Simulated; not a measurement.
System: interstitial (added H) in BN.

Starting cell:
```xyz
2
Lattice="1.2531 0.7235 3.2949 -1.2531 0.7235 3.2949 0.0000 -1.4469 3.2949" Properties=species:S:1:pos:R:3 pbc="T T T"
B     0.0000    0.0001    9.8817
N     0.0000    0.0000    3.2886
```

Calculation: charge states of a point defect in a periodic supercell, each relaxed, energies over the elements' standard states with the Fermi level at the host's valence band top, point-charge and potential alignment terms added, no band filling term, levels over that top; plane waves with PAW datasets; energies extrapolated to zero smearing. Level: PBE with D3(BJ), allowed.

- host atoms in supercell: 32
- wave cutoff: 420 eV
- k mesh: 2×2×2
- occupations: Gaussian
- smearing width: 0.01 eV
- k shift: (0.5, 0.5, 0.5) (mesh steps)
- start displacement: 0.06 Å
- defect kind: interstitial
- removed element: none
- added element: H
- defect place: (0.1875, 0.5, 0.8125) (fraction of the host cell vector)
- host gap: 4.161 eV
- static dielectric xx yy zz: (6.6, 6.6, 3.09)

What does the calculation give for the formation energy of each charge state against the Fermi level?

The stable charge changes at 2.17 eV (+1/−1) above the valence band top. Of the charges run, the lowest is +1 at the valence band top, +1 at mid-gap and −1 at the conduction band bottom, 4.16 eV higher. Charge 0 is never the lowest although its neighbours on both sides are, a negative-U behaviour. With the Fermi level at mid-gap the formation energy is 1.8 eV against the elements' standard states.

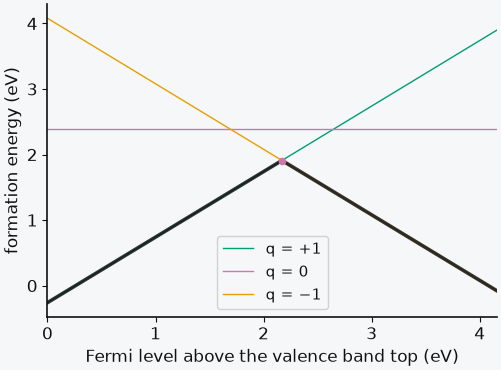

The thick line follows the lowest charge state; the axis spans the host's computed gap.

Limits of the calculation: charged cell in a neutralising background; coarse k mesh; potential alignment in doubt; random start near the defect, other minima possible; small supercell.

Wall time of the runs: PBE+D3(BJ) single point (32 atoms), 1.3 s on 4 threads of Intel Xeon Platinum 8259CL (Skylake/Cascade Lake); PBE+D3(BJ) relaxation (3 runs, 33 atoms), 25 to 78 s each on 4 threads of Arm Neoverse V2. Launch command: `dft run input.yaml --threads 4 --pin off --max-ram 10240MiB --backend cpu --events-out ev --progress --plain --runs-dir out`. The times give a sense of scale, and aren't a controlled comparison. The machines were shared, and the program was a development build.
